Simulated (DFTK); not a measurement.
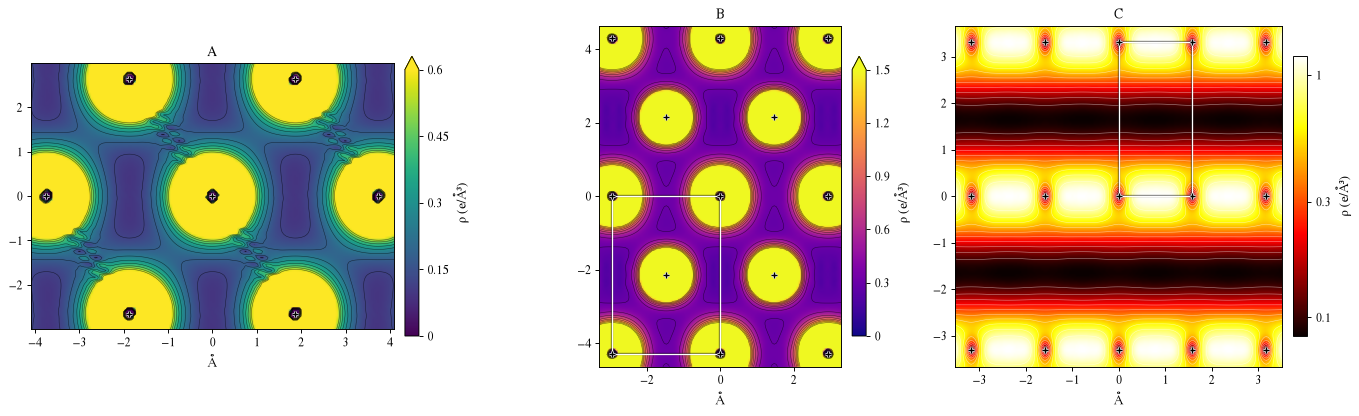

The valence pseudo-density of 3 systems, each on a plane through atoms (crosses mark nuclei in the plane).

Computed with DFTK, Kohn-Sham DFT of a periodic cell, PBE, dojo.nc.sr.PBE.v0_4_1.standard.upf.

System 1: Sb, the (011̄) plane of the conventional cell. Space group Im-3m; a structure from a database of computed crystals, not necessarily the ambient phase; computed pressure about 3 GPa in this cell.

```
Sb
1.0
     3.74268    0.00000    0.00000
     0.00000    3.74268    0.00000
     0.00000    0.00000    3.74268
Sb
2
Direct
  0.00000 0.00000 0.00000
  0.50000 0.50000 0.50000
```

System 2: B, the (11̄0) plane of the conventional cell. Space group P4/mmm; a generated structure, not necessarily the stable one.

System 3: VRu, the (101̄) plane of the conventional cell. Space group P4/mmm; spin-polarised.

> Match each panel to its system.

Panel A is system 1, Sb: the plane holds Sb. Sb–Sb (3.24 Å): ρ at the midpoint is about 0.19 e/Å³. Panel B is system 3, VRu: the plane holds Ru and V. V–Ru (2.60 Å): ρ is about 0.38 e/Å³ halfway. Panel C is system 2, B: the plane holds B. B–B (1.59 Å): ρ is about 1.2 e/Å³ halfway.

Timing: 3 timed runs behind this (PBE single point) needed 81 s to 9.5 min of wall time each, on one thread of Intel Xeon Platinum 8259CL (Skylake/Cascade Lake) or Intel Xeon Platinum 8581C (Emerald Rapids). Launch command: `julia --threads=1 run.jl`. The hosts were shared, so the times are rough.
